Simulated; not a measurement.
**SiGe3: density, localisation and related maps**

The calculation's input:

```
crystal:
  lattice:
    - [1.9769471816, 3.4241729624, 0.0]
    - [0.0, 0.0, 6.5286246355]
    - [5.9308415447, -3.4241729623, 0.0]
  atoms:
    - { symbol: Ge, position: [0.5, 0.062938449, 0.1666666667] }
    - { symbol: Ge, position: [0.0, 0.062938449, 0.6666666667] }
    - { symbol: Si, position: [0.5, 0.562938449, 0.8333333333] }
    - { symbol: Ge, position: [0.0, 0.562938449, 0.3333333333] }
    - { symbol: Ge, position: [0.5, 0.437061551, 0.1666666667] }
    - { symbol: Si, position: [0.0, 0.437061551, 0.6666666667] }
    - { symbol: Ge, position: [0.5, 0.937061551, 0.8333333333] }
    - { symbol: Ge, position: [0.0, 0.937061551, 0.3333333333] }
basis:
  ecutwfc: 420
kpoints:
  mp_grid: { grid: [10, 6, 6] }
hamiltonian:
  xc: pbesol
scf:
  occupations: { method: gaussian, width: 0.1 }
output:
  forces: true
  stress: true
  eigenvalues: true
  write_density: true
  write_potential: true
  elf: true
  volumetric_format: npy
relax:
  adjacent_minimum: "off"
  f_tol: 0.015
  max_steps: 60
  cell: { stress_tol: 0.15 }
```

Run with:

```sh
dft run input.yaml --threads 1 --pin off --max-ram 2560MiB --backend cpu --events-out ev --progress --plain --runs-dir out
```

Below, planes, directions and counts refer to the conventional cell (a = 6.52 Å, b = 3.95 Å, c = 6.84 Å, α = 90.00°, β = 90.03°, γ = 90.00°).

The fields are those of the run's last geometry, not of the input's.

Space group P2₁/m; a cell that goes back to a database of computed crystals (as listed there, or changed since), not necessarily the ambient phase.

Level of theory: DFT PBEsol, scalar-relativistic, plane waves, PAW.

In a PAW calculation such maps are meaningful between the atoms, not at the nuclei.

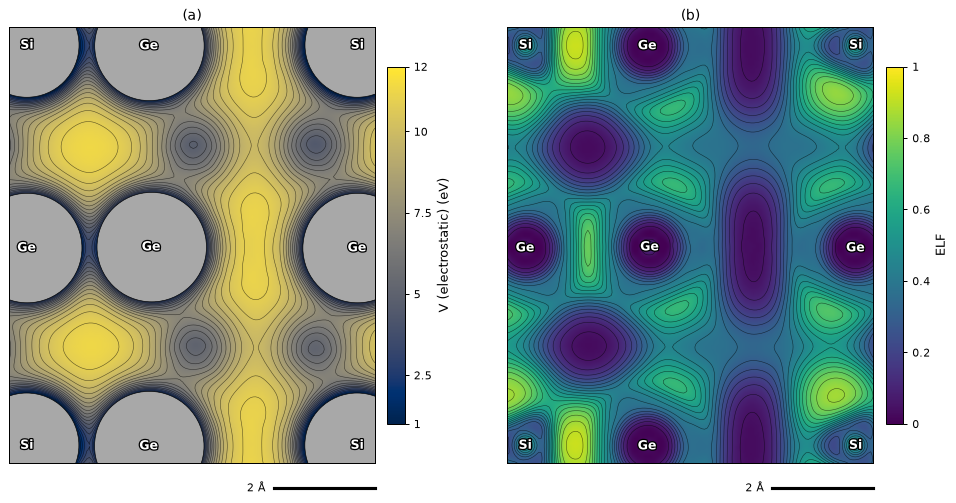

Figure 1. (a) electrostatic potential (local pseudopotential plus Hartree) felt by an electron; (b) electron localisation function on the (011) plane of the conventional cell. Grey discs cover the atomic cores in the potential map.

### Describe what can be read from this map.

- The section cuts through Si and Ge sites.
- Si–Ge (2.42 Å): the ELF peaks at about 0.90 between the atoms; a covalent bond.
- Ge–Ge (2.46 Å): the ELF peaks at about 0.75 between the atoms: localised, covalent bonding.
- Outside the cores the potential energy rises away from the atoms and is highest about 2.3 Å from the nearest atoms; its zero is arbitrary.

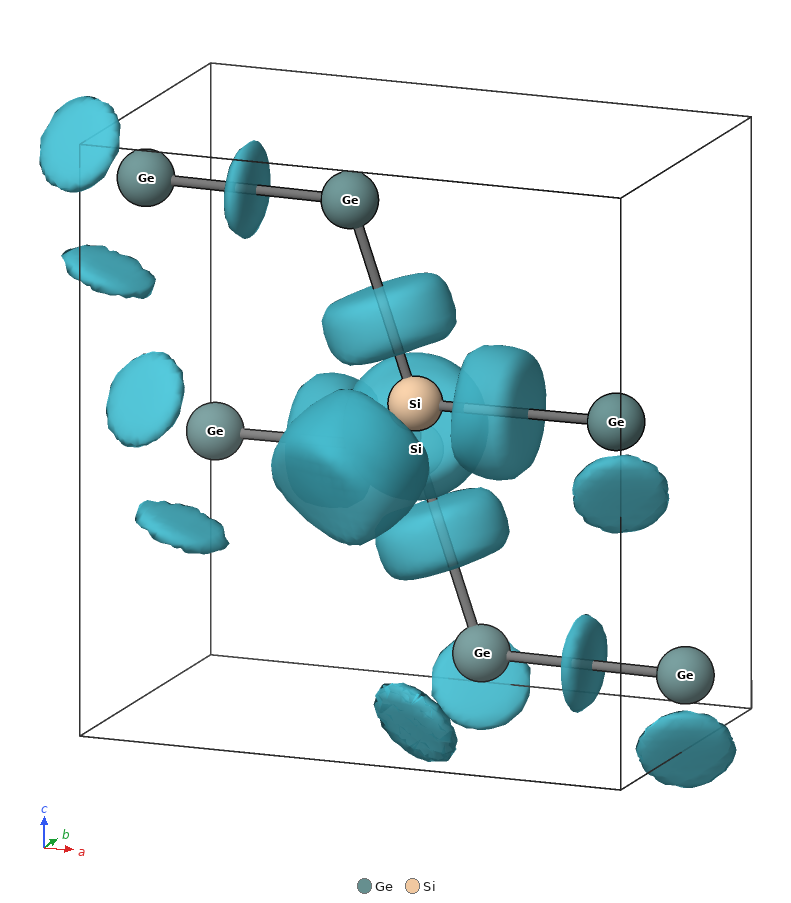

Figure 2. Isosurface of the ELF at 0.7 (cyan), seen slightly off an axis. Only the valence region is drawn (cores and ρ < 0.01 e/Å³ removed). Sticks mark near contacts.

### Describe the localisation domains.

The surface consists of ten regions between bonded Ge–Ge atoms (shared pairs), four regions between bonded Ge–Si atoms (shared pairs) and two regions between bonded Si–Si atoms (shared pairs), counted in one cell of 8 atoms. Any copies at cell faces, edges or corners count once.


Si–Si (2.38 Å): the ELF peaks at about 0.95 between the atoms (a covalent bond). Si–Ge (2.41 Å): the ELF peaks at about 0.90 between the atoms (a shared electron pair).

The PBEsol cell relaxation behind this (8 atoms in its input) took 2.8 min (wall time) on one thread of Intel Xeon 6975P-C (Granite Rapids), with a peak memory of 1 GiB. The host was shared, and the program was a development build.
